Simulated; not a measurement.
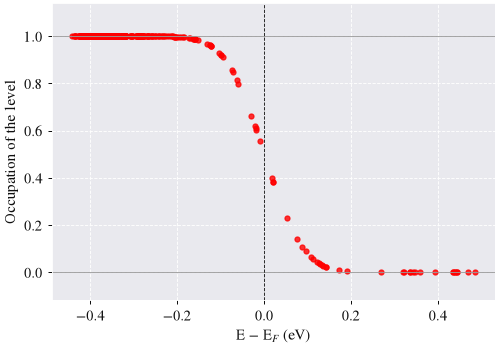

Occupations of the one-electron levels of the k mesh against their energy, from a run on YbP, space group Fm-3m, 2 atoms in the cell, with the program.

Question: Name the smearing function and its width.

Answer: Gaussian smearing with a width of 0.1 eV. The occupations stay between 0 and 1 and die off fast, as an error function; the slope at the Fermi level is 1/(√π × width).

Run time: the run behind this (2 atoms in its input) took 8.7 s (wall time) on one thread of Arm Neoverse N1. The host was shared, so the time is rough. The program was a development build.
